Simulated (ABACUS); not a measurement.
Electronic-structure run, with input and output: C

C (Fd-3m, 2 atoms in the cell), computed with Kohn-Sham DFT of a periodic cell, AM05, PseudoDojo NC SR 0.4 PBEsol stringent, no spin polarisation (ABACUS 3.10.1).

The structure derives from an entry of the Crystallography Open Database. It belongs to a series of runs on one base structure; here: bands on the converged density.

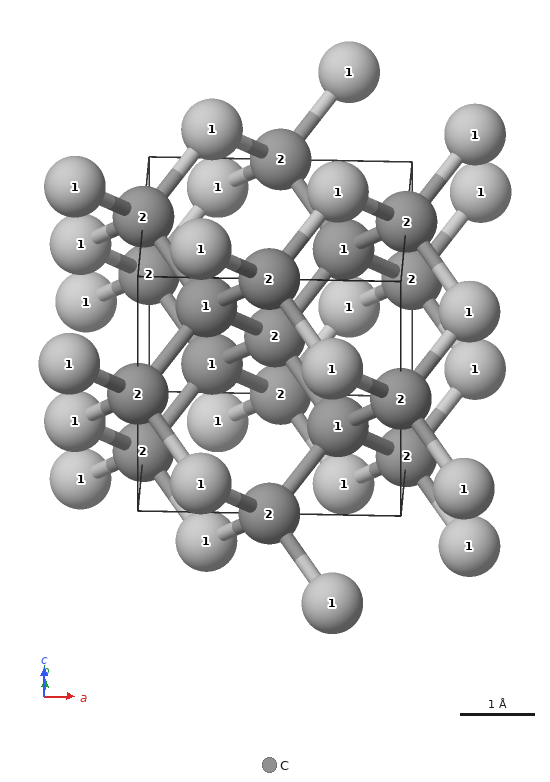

*The input geometry (ball-and-stick view of the cell 4 times as large as that of the calculation, set on its symmetry axes, seen at an oblique angle; neighbours outside the cell are drawn fainter; atoms are numbered from 1 in the order of the input).*

### Summary

```json
{"quantity": "outcome", "value": "converged"}
{"quantity": "space group (tolerance 0.01 Å)", "value": "Fd-3m (227)"}
{"quantity": "electrons treated", "value": "8"}
{"quantity": "Fermi energy of the self-consistent step", "value": "16.105 eV"}
{"quantity": "gap on the band path", "value": "4.04 eV"}
{"quantity": "hardware", "value": "4 threads of Intel Xeon (Emerald Rapids), 16 GiB of memory available, shared host"}
{"quantity": "wall time", "value": "1.7 s (CPU time 6.3 s)"}
{"quantity": "peak memory", "value": "0.36 GiB"}
```

### Input
```
INPUT_PARAMETERS
suffix              C
calculation         nscf
basis_type          pw
pseudo_dir          ./
symmetry            -1
dft_functional      GGA_X_AM05+GGA_C_AM05
ecutwfc             82.0
pseudo_rcut         10
nspin               1
nbands              14
ks_solver           dav
smearing_method     fd
smearing_sigma      0.00367493
scf_thr             1e-08
scf_nmax            100
mixing_type         broyden
mixing_beta         0.7
init_chg            file
pw_diag_thr         1e-07
out_band            1
kpar                4
```

### File STRU
```
ATOMIC_SPECIES
C 12.0110 C.upf

LATTICE_CONSTANT
1.8897261246

LATTICE_VECTORS
-1.7833700000 0.0000000000 1.7833700000
0.0000000000 1.7833700000 1.7833700000
-1.7833700000 1.7833700000 0.0000000000

ATOMIC_POSITIONS
Direct

C
0.0
2
0.2500000000 0.2500000000 0.2500000000 1 1 1
0.5000000000 0.5000000000 0.5000000000 1 1 1
```

### File KPT
```
K_POINTS
12
Line
0.00000000 0.00000000 0.00000000 10 // G
0.50000000 0.00000000 0.50000000 10 // X
0.50000000 0.25000000 0.75000000 10 // W
0.37500000 0.37500000 0.75000000 10 // K
0.00000000 0.00000000 0.00000000 10 // G
0.50000000 0.50000000 0.50000000 10 // L
0.62500000 0.25000000 0.62500000 10 // U
0.50000000 0.25000000 0.75000000 10 // W
0.50000000 0.50000000 0.50000000 10 // L
0.37500000 0.37500000 0.75000000 1 // K
0.62500000 0.25000000 0.62500000 10 // U
0.50000000 0.00000000 0.50000000 1 // X
```

Command:
```bash
OMP_NUM_THREADS=1 mpirun -np 4 abacus > log
```

### Output
```
ABACUS v3.10.1

               Atomic-orbital Based Ab-initio Computation at UStc

 ------------------------------------------------------------------------------------

 READING GENERAL INFORMATION
                           global_out_dir = OUT.C/
                           global_in_card = INPUT
                               pseudo_dir = ./
                              orbital_dir =
                                    DSIZE = 4
                                    GSIZE = 1

 READING UNITCELL INFORMATION
                                    ntype = 1
                  lattice constant (Bohr) = 1.88973
              lattice constant (Angstrom) = 1

 READING ATOM TYPE 1
                               atom label = C
                      L=0, number of zeta = 1
                      L=1, number of zeta = 1
                      L=2, number of zeta = 1
             number of atom for this type = 2

                        TOTAL ATOM NUMBER = 2
DIRECT COORDINATES
    atom                   x                   y                   z     mag                  vx                  vy                  vz
taud_C1            0.2500000000        0.2500000000        0.2500000000  0.0000        0.0000000000        0.0000000000        0.0000000000
taud_C2            0.5000000000        0.5000000000        0.5000000000  0.0000        0.0000000000        0.0000000000        0.0000000000

                          Volume (Bohr^3) = 76.551
                             Volume (A^3) = 11.3437

 Lattice vectors: (Cartesian coordinate: in unit of a_0)
             -1.78337                  +0            +1.78337
                   +0            +1.78337            +1.78337
             -1.78337            +1.78337                  +0
 Reciprocal vectors: (Cartesian coordinate: in unit of 2 pi/a_0)
            -0.280368           -0.280368           +0.280368
            +0.280368           +0.280368           +0.280368
            -0.280368           +0.280368           -0.280368
 The esolver type has been set to : ksdft_pw

                PAO radial cut off (Bohr) = 10

 Read in pseudopotential file is C.upf
                     pseudopotential type = NC
          exchange-correlation functional = PBESOL
                 nonlocal core correction = 1
                        valence electrons = 4
                                     lmax = 1
                           number of zeta = 2
                     number of projectors = 4
                           L of projector = 0
                           L of projector = 0
                           L of projector = 1
                           L of projector = 1
 XC functional updated to : GGA_X_AM05+GGA_C_AM05
          exchange-correlation functional = GGA_X_AM05+GGA_C_AM05
     initial pseudo atomic orbital number = 8

 SETUP THE ELECTRONS NUMBER
             electron number of element C = 4
       total electron number of element C = 8
            AUTOSET number of electrons:  = 8
                           occupied bands = 4
                                   NBANDS = 14
                                   NLOCAL = 18

 SETUP THE PLANE WAVE BASIS
 energy cutoff for charge/potential (unit:Ry) = 328
            fft grid for charge/potential = [ 27, 27, 27 ]
                        fft grid division = [ 1, 1, 1 ]
        big fft grid for charge/potential = [ 27, 27, 27 ]
                                     nbxx = 19683
                                     nrxx = 19683

 SETUP PLANE WAVES FOR CHARGE/POTENTIAL
                    number of plane waves = 7727
                         number of sticks = 511

 PARALLEL PW FOR CHARGE/POTENTIAL
     PROC   COLUMNS(POT)             PW
        1            511           7727
 --------------- sum -------------------
        1            511           7727
                            number of |g| = 128
                                  max |g| = 29.556
                                  min |g| = 0

----------- Double Check Mixing Parameters Begin ------------
mixing_type: broyden
mixing_beta: 0.7
mixing_gg0: 1
mixing_gg0_min: 0.1
mixing_ndim: 8
----------- Double Check Mixing Parameters End ------------

 SETUP K-POINTS
                                    nspin = 1
                                   nkstot = 102
K-POINTS DIRECT COORDINATES
 KPOINTS    DIRECT_X    DIRECT_Y    DIRECT_Z  WEIGHT
       1  0.00000000  0.00000000  0.00000000  1.0000
       2  0.05000000  0.00000000  0.05000000  1.0000
       3  0.10000000  0.00000000  0.10000000  1.0000
       4  0.15000000  0.00000000  0.15000000  1.0000
       5  0.20000000  0.00000000  0.20000000  1.0000
       6  0.25000000  0.00000000  0.25000000  1.0000
       7  0.30000000  0.00000000  0.30000000  1.0000
       8  0.35000000  0.00000000  0.35000000  1.0000
       9  0.40000000  0.00000000  0.40000000  1.0000
      10  0.45000000  0.00000000  0.45000000  1.0000
      11  0.50000000  0.00000000  0.50000000  1.0000
      12  0.50000000  0.02500000  0.52500000  1.0000
      13  0.50000000  0.05000000  0.55000000  1.0000
      14  0.50000000  0.07500000  0.57500000  1.0000
      15  0.50000000  0.10000000  0.60000000  1.0000
      16  0.50000000  0.12500000  0.62500000  1.0000
      17  0.50000000  0.15000000  0.65000000  1.0000
      18  0.50000000  0.17500000  0.67500000  1.0000
      19  0.50000000  0.20000000  0.70000000  1.0000
      20  0.50000000  0.22500000  0.72500000  1.0000
      21  0.50000000  0.25000000  0.75000000  1.0000
      22  0.48750000  0.26250000  0.75000000  1.0000
      23  0.47500000  0.27500000  0.75000000  1.0000
      24  0.46250000  0.28750000  0.75000000  1.0000
      25  0.45000000  0.30000000  0.75000000  1.0000
      26  0.43750000  0.31250000  0.75000000  1.0000
      27  0.42500000  0.32500000  0.75000000  1.0000
      28  0.41250000  0.33750000  0.75000000  1.0000
      29  0.40000000  0.35000000  0.75000000  1.0000
      30  0.38750000  0.36250000  0.75000000  1.0000
[... 72 further k points ...]

           k-point number in this process = 26
       minimum distributed K point number = 25

[... K-POINTS CARTESIAN COORDINATES: 26 rows ...]

[... K-POINTS DIRECT COORDINATES: 26 rows ...]

 SETUP PLANE WAVES FOR WAVE FUNCTIONS
     energy cutoff for wavefunc (unit:Ry) = 82
              fft grid for wave functions = [ 27, 27, 27 ]
                    number of plane waves = 1363
                         number of sticks = 163

 PARALLEL PW FOR WAVE FUNCTIONS
     PROC   COLUMNS(POT)             PW
        1            163           1363
 --------------- sum -------------------
        1            163           1363

 SETUP NONLOCAL PSEUDOPOTENTIALS IN PLANE WAVE BASIS
 C non-local projectors:
 projector 1 L=0
 projector 2 L=0
 projector 3 L=1
 projector 4 L=1
      TOTAL NUMBER OF NONLOCAL PROJECTORS = 16

 Init Non-Local PseudoPotential table :
 Init Non-Local-Pseudopotential done.

                                     npwx = 982

 Make real space PAO into reciprocal space.
       max mesh points in Pseudopotential = 1001
     dq(describe PAO in reciprocal space) = 0.01
                                    max q = 1091

 number of pseudo atomic orbitals for C is 2
WARNING: norm of atomic wavefunction # 2 of atomic type C is 0.999989, renormalized

 -------------------------------------------
 NONSELF-CONSISTENT
 -------------------------------------------
                                 init_chg = file
 try to read charge from file
 Read in the charge density: OUT.C//C-CHARGE-DENSITY.restart

 PW ALGORITHM --------------- ION=   1  ELEC=   1--------------------------------
 k(1/102) Iter steps (avg)=10 threshold=1e-07
 k(2/102) Iter steps (avg)=9 threshold=1e-07
 k(3/102) Iter steps (avg)=9 threshold=1e-07
 k(4/102) Iter steps (avg)=9 threshold=1e-07
 k(5/102) Iter steps (avg)=12 threshold=1e-07
 k(6/102) Iter steps (avg)=14 threshold=1e-07
 k(7/102) Iter steps (avg)=19 threshold=1e-07
 k(8/102) Iter steps (avg)=25 threshold=1e-07
 k(9/102) Iter steps (avg)=19 threshold=1e-07
 k(10/102) Iter steps (avg)=16 threshold=1e-07
 k(11/102) Iter steps (avg)=13 threshold=1e-07
 k(12/102) Iter steps (avg)=14 threshold=1e-07
 k(13/102) Iter steps (avg)=14 threshold=1e-07
 k(14/102) Iter steps (avg)=14 threshold=1e-07
 k(15/102) Iter steps (avg)=17 threshold=1e-07
 k(16/102) Iter steps (avg)=16 threshold=1e-07
 k(17/102) Iter steps (avg)=17 threshold=1e-07
 k(18/102) Iter steps (avg)=19 threshold=1e-07
 k(19/102) Iter steps (avg)=19 threshold=1e-07
 k(20/102) Iter steps (avg)=20 threshold=1e-07
 k(21/102) Iter steps (avg)=19 threshold=1e-07
 k(22/102) Iter steps (avg)=19 threshold=1e-07
 k(23/102) Iter steps (avg)=20 threshold=1e-07
 k(24/102) Iter steps (avg)=18 threshold=1e-07
 k(25/102) Iter steps (avg)=17 threshold=1e-07
 k(26/102) Iter steps (avg)=17 threshold=1e-07
[... levels at 26 k points of this process ...]

 Density error is 0.00000000000
                          Error Threshold = 1.00000000000e-07
----------------------------------------------------------
     Energy           Rydberg                 eV
----------------------------------------------------------
 E_KohnSham     -24.0191864433       -326.7977969533
 E_KS(sigma->0) -24.0191864433       -326.7977969533
 E_Harris       -24.0191864433       -326.7977969533
 E_band         2.5187040885         34.2687271798
 E_one_elec     8.2372817701         112.0739681045
 E_Hartree      1.8914736572         25.7348193553
 E_xc           -8.5732533673        -116.6450961928
 E_Ewald        -25.5746885033       -347.9614882202
 E_entropy(-TS) -0.0000000000        -0.0000000001
 E_descf        0.0000000000         0.0000000000
 E_exx          0.0000000000         0.0000000000
 E_Fermi        1.2070909218         16.4233145405
----------------------------------------------------------

 charge density convergence is achieved
 final etot is -326.79779695 eV
 EFERMI = 16.423314540 eV

 STATE ENERGY(eV) AND OCCUPATIONS    NSPIN == 1
 1/26 kpoint (Cartesian) = 0.0000 0.0000 0.0000 (941 pws)
       1       -8.17702      0.0196078
       2        13.3936      0.0196078
       3        13.3936      0.0196078
       4        13.3936      0.0196078
       5        18.9367    2.89462e-24
       6        18.9367    2.89459e-24
       7        18.9367    2.89455e-24
       8        26.7403        0.00000
       9        32.3960        0.00000
      10        40.1116        0.00000
      11        40.1116        0.00000
      12        40.7127        0.00000
      13        40.7127        0.00000
      14        40.7127        0.00000

 2/26 kpoint (Cartesian) = -0.028037 0.0000 0.0000 (941 pws)
       1       -8.08443      0.0196078
       2        13.0168      0.0196078
       3        13.0168      0.0196078
       4        13.1673      0.0196078
       5        18.8613    1.30709e-23
       6        19.3925    3.17908e-28
       7        19.3925    3.17902e-28
       8        26.8028        0.00000
       9        32.5620        0.00000
      10        37.4856        0.00000
      11        40.2288        0.00000
      12        40.9301        0.00000
      13        40.9301        0.00000
      14        43.0617        0.00000

 3/26 kpoint (Cartesian) = -0.056074 0.0000 0.0000 (937 pws)
       1       -7.80711      0.0196078
       2        12.1454      0.0196078
       3        12.1454      0.0196078
       4        12.5236      0.0196078
       5        18.6544    8.19642e-22
       6        20.4984    7.88931e-38
       7        20.4984    7.88918e-38
       8        26.8287        0.00000
       9        33.0309        0.00000
      10        34.9864        0.00000
      11        40.5803        0.00000
      12        41.5786        0.00000
      13        41.5786        0.00000
      14        44.7749        0.00000

 4/26 kpoint (Cartesian) = -0.084110 0.0000 0.0000 (950 pws)
       1       -7.34640      0.0196078
       2        11.1234      0.0196078
       3        11.1234      0.0196078
       4        11.5422      0.0196078
       5        18.3639    2.73557e-19
       6        21.9033    4.94454e-50
       7        21.9033    4.94442e-50
       8        26.3669    8.38768e-89
       9        33.4403        0.00000
      10        33.7244        0.00000
      11        41.1661        0.00000
      12        42.6435        0.00000
      13        42.6435        0.00000
      14        45.9930        0.00000

 5/26 kpoint (Cartesian) = -0.11215 0.0000 0.0000 (966 pws)
       1       -6.70468      0.0196078
       2        10.1216      0.0196078
       3        10.1216      0.0196078
       4        10.3039      0.0196078
       5        18.0478    1.52157e-16
       6        23.4258    2.94866e-63
       7        23.4258    2.94866e-63
       8        25.1421    3.64563e-78
       9        33.0890        0.00000
      10        34.5349        0.00000
      11        41.9861        0.00000
      12        44.0858        0.00000
      13        44.0858        0.00000
      14        47.2819        0.00000

 6/26 kpoint (Cartesian) = -0.14018 0.0000 0.0000 (982 pws)
       1       -5.88571      0.0196078
       2        8.87256      0.0196078
       3        9.21598      0.0196078
       4        9.21598      0.0196078
       5        17.7598    4.83382e-14
       6        23.5297    3.69265e-64
       7        24.9738    1.05666e-76
       8        24.9738    1.05666e-76
       9        33.4922        0.00000
      10        35.3426        0.00000
      11        43.0403        0.00000
      12        45.7937        0.00000
      13        45.7937        0.00000
      14        48.8669        0.00000

[... levels at 20 further k points ...]

 --------------------------------------------
 !FINAL_ETOT_IS -326.7977969533155 eV
 --------------------------------------------

 Output bands in file: OUT.C/BANDS_1.dat
```

### Standard output
```
ABACUS v3.10.1

               Atomic-orbital Based Ab-initio Computation at UStc

 dft_functional readin is: GGA_X_AM05+GGA_C_AM05
 dft_functional in pseudopot file is: PBESOL
 Please make sure this is what you need
 UNIFORM GRID DIM        : 27 * 27 * 27
 UNIFORM GRID DIM(BIG)   : 27 * 27 * 27
func,idGGA_X_AM05 120
func,idGGA_C_AM05 135
 ---------------------------------------------------------
 ---------------------------------------------------------
 SPIN    KPOINTS         PROCESSORS  THREADS
 1       102             4           4
 ---------------------------------------------------------
 Use plane wave basis
 ---------------------------------------------------------
 ELEMENT NATOM       XC
 C       2
 ---------------------------------------------------------
 Initial plane wave basis and FFT box
 ---------------------------------------------------------
 -------------------------------------------
 NONSELF-CONSISTENT :
 -------------------------------------------
 START CHARGE      : file
 ITER       ETOT/eV          EDIFF/eV         DRHO     TIME/s
 DA1     -3.26797797e+02   0.00000000e+00   0.0000e+00   1.37
```
